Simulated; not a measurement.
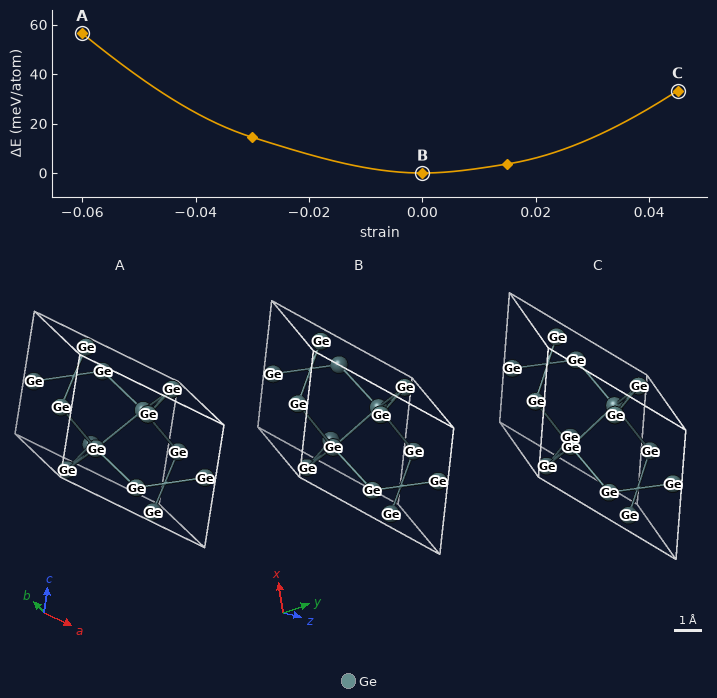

Energy scan for crystalline Ge (Ia-3), in which the cell is strained along x and oppositely along y, with the atoms kept at their fractional coordinates. x, y and z are the Cartesian axes of the input. The lettered frames are marked on the plot. Style: ball-and-stick. Shown: the cell of the calculation, slightly off an axis.

All numbers below come from DFT r2SCAN, scalar-relativistic, plane waves, PAW. Settings: plane-wave cutoff 500 eV; k-point mesh 8 × 8 × 8; occupations gaussian; smearing width 0.15 eV; no spin polarisation. Energies (free energies at the smearing named) are counted from the relaxed crystal.

Question: Read off the main features of the energy profile.

Answer: Of the computed points the lowest is at the strain 0.00, 0.0 meV/atom. The end points stand at 56.4 meV/atom (−0.06) and 33.2 meV/atom (0.045). The distortion takes the space group from Ia-3 to Ibca. At the strain −0.06 the cell of the drawing goes a 6.035 → 6.042 Å, b 6.035 → 6.042 Å, c 6.035 → 6.042 Å, α 109.5° → 114.4°, β 109.5° → 104.6°, γ 109.5° → 109.6°.

The computed points:

| strain | ΔE (meV/atom) |
| --- | --- |
| −0.060 | 56.4 |
| −0.030 | 14.4 |
| 0.000 | 0.0 |
| 0.015 | 3.7 |
| 0.045 | 33.2 |

Time and hardware: 5 of the runs behind this (r2SCAN single point; inputs of 8 atoms) took 19 to 49 s of wall time each (median 48 s), on 2 threads of Arm Neoverse V2. Launch command: `dft run input.yaml --threads 2 --pin off --max-ram 5120MiB --backend cpu --events-out ev --progress --plain --runs-dir out`. The hosts were shared with other jobs. The program was a development build.
